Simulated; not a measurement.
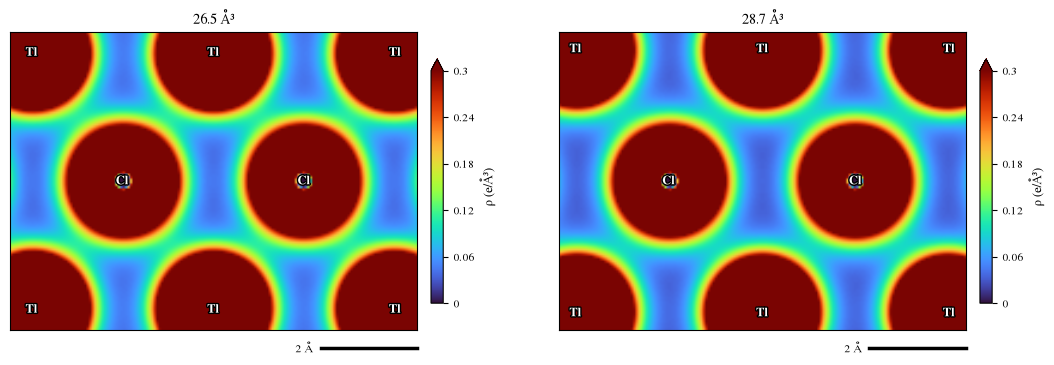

TlCl. The valence electron density of cells scaled evenly to different volumes (given per atom above each panel), on the (011) plane of each (indices in the axes of the cell below), at one length scale and on one colour scale.

These are results of an electronic-structure code, Kohn-Sham DFT of a periodic cell, PBE0, built-in PAW, not measurements.

In a PAW calculation such maps are meaningful between the atoms, not at the nuclei.

The largest cell:

```xyz
2
Lattice="3.8594 0.0000 0.0000 0.0000 3.8594 0.0000 0.0000 0.0000 3.8594" Properties=species:S:1:pos:R:3 pbc="T T T"
Tl    0.0000    0.0000    0.0000
Cl    1.9297    1.9297    1.9297
```

| volume (Å³/atom) | Tl–Cl contact in the plane (Å) | ρ at its midpoint (e/Å³) | pressure (GPa) | gap on the mesh (eV) | 
| --- | --- | --- | --- | --- |
| 26.49 | 3.253 | 0.110 | 2.9 | 3.29 | 
| 28.18 | 3.320 | ? | ? | ? | 
| 28.74 | 3.342 | 0.093 | 0.4 | 3.55 | 

Q: Estimate the missing row, and compare with the calculation.

A: Over the known rows ln ρ falls by 1.89 per Å of Tl–Cl distance (the line through the two), which gives 0.097 e/Å³ at 3.320 Å; the calculation gives 0.097 e/Å³. For the pressure, a straight line in volume between the neighbouring rows gives 1.0 GPa; the calculation gives 0.9. For the gap on the mesh, a straight line in volume between the neighbouring rows gives 3.49 eV; the calculation gives 3.49.

Time and hardware: 3 timed runs behind this (PBE0 single point; inputs of 2 atoms) took 5.2 to 5.7 s of wall time each, on one NVIDIA H100 GPU, with 2 threads of AMD EPYC 7R13 (Zen 3). The hosts were shared, and the program was a development build.
